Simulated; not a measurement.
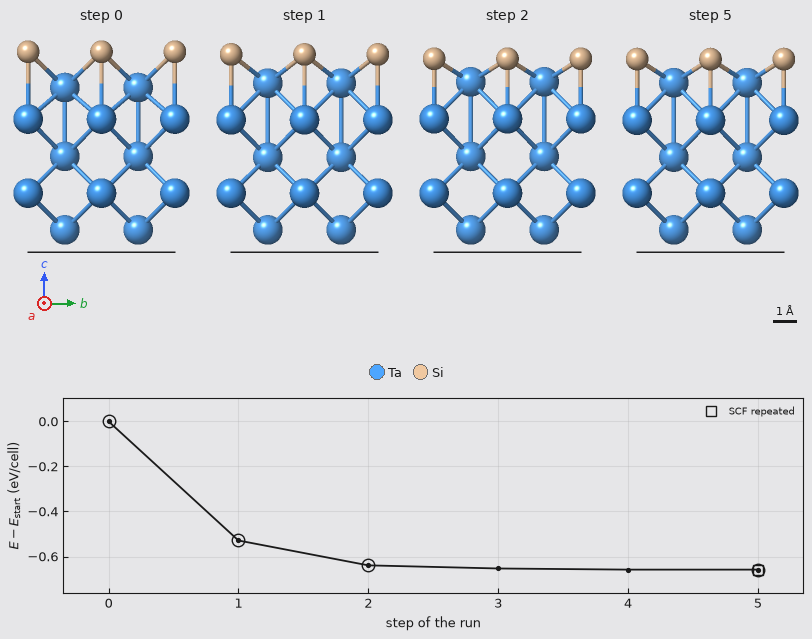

Frames of a constrained relaxation of a slab of composition Ta$_{5}$Si (cut from the Im-3m phase), marked on the history of the run. Style: ball-and-stick. Shown: the 2 × 2 repeat of the cell, outlined in the plane, without the vacuum, along the a axis.

Case: Si put over a Ta atom of a lower plane. The slab is the (1 0 0) face of Ta with Si on it. 2 atoms are held fixed.

All numbers below come from DFT PBEsol, scalar-relativistic, plane waves, PAW. (plane-wave cutoff 420 eV; k-point mesh 9 × 9 × 1; occupations gaussian; smearing width 0.1 eV; no spin polarisation; dipole correction; atoms relaxed in a fixed cell; force threshold 0.03 eV/Å; at most 70 steps)

What happens along the run?

The Si atom moves most: 0.33 Å along the normal (−c). By element the largest moves are Si 0.33 Å, Ta 0.22 Å. The lattice vectors keep their values. Among the contacts that change: Si–Ta 3.010 → 2.734 Å, Si–Ta 2.818 → 2.548 Å, Ta–Ta 3.077 → 3.329 Å, Ta–Ta 2.715 → 2.864 Å. Bond angles that change, for instance: Ta–Si–Ta 110.8° → 131.1°, Ta–Si–Ta 55.4° → 65.5°, Ta–Si–Ta 71.2° → 80.1°. Over 4 accepted moves (5 points after the start) the energy falls by 0.658 eV per cell of the calculation. Largest force component left free by the constraints: 2.8 eV/Å at the start, 0.016 eV/Å at the end. 1 step only repeated the SCF at the same geometry. From step 0 to 1: a Ta atom moves most (0.19 Å), energy −0.529 eV per cell of the calculation. From step 1 to 2: the Si atom moves most (0.19 Å), energy −0.110 eV per cell of the calculation. From step 2 to 5: a Ta atom moves most (0.07 Å), energy −19.0 meV per cell of the calculation.

Limits of the set-up: the periodic images lie only 3.3 Å apart, so the values are limited by the cell's size.

Time and hardware: the PBEsol relaxation behind this (6 atoms in its input) took 1.7 min of wall time on one thread of Arm Neoverse V2, with a peak memory of 0.49 GiB. Command: `dft run input.yaml --threads 1 --pin off --max-ram 2560MiB --backend cpu --events-out ev --progress --plain --runs-dir out`. The host was shared, and the program was a development build.
